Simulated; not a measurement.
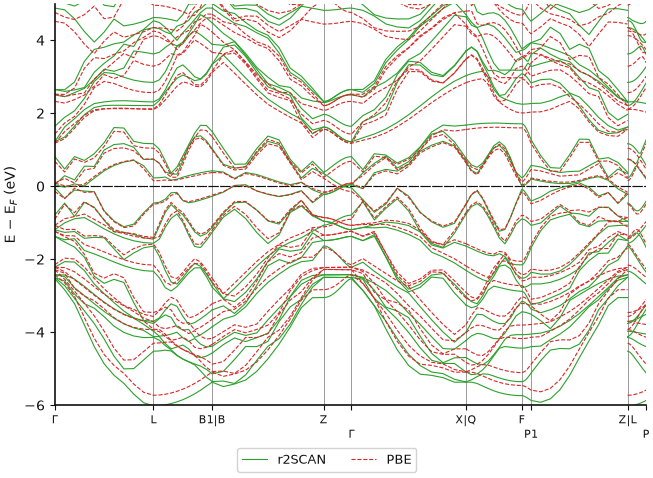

Band structures of GeSb2Te4, space group R-3m, 7 atoms in the primitive cell (a = 4.319 Å, c = 39.684 Å (hexagonal axes)), by two methods on the same cell. Each is counted from its own Fermi level.

How do the methods compare?

Both give a metal. Levels within 1 eV of the Fermi level in either run differ by 0.06 eV on average and by 0.14 eV at most (between Z and Γ). Filled levels 1 to 5 eV under it lie 0.16 eV higher on average in PBE than in r2SCAN.

Settings. r2SCAN: built-in PAW, no spin polarisation, no spin-orbit coupling, 7×7×7 k mesh, 500 eV cutoff, Fermi-Dirac smearing of 0.05 eV. PBE: built-in PAW, no spin polarisation, no spin-orbit coupling, 7×7×7 k mesh, 420 eV cutoff, Fermi-Dirac smearing of 0.05 eV.

In reduced coordinates of the cell that was run, L is (0.5, 0, 0), B1 is (0.5, 0.173, −0.173), B is (0.827, 0.5, 0.173), Z is (0.5, 0.5, 0.5), X is (0.336, 0, −0.336), Q is (0.664, 0.336, 0), F is (0.5, 0.5, 0), P1 is (0.664, 0.664, 0.173) and P is (0.827, 0.336, 0.336). Spin-orbit coupling is left out, which matters for Te and Sb. The bands overlap only a little at an even electron count, and semilocal functionals can close small gaps, so the real material need not be a metal. The cell is a database's computed one. r2SCAN: the PAW data sets were made with another functional.

Wall-clock times with 7 atoms in the input: PBE band structure, 46 s on 4 threads of Arm Neoverse V1; r2SCAN band structure, 1.7 min on 4 threads of Intel Xeon at 2.5 GHz (Skylake/Cascade Lake). Launch command: `dft run input.yaml --threads 4 --pin off --max-ram 11264MiB --backend cpu --events-out ev --progress --plain --runs-dir out`. Each time covers all that its run computed. The hosts were shared with other jobs. The program was a development build.
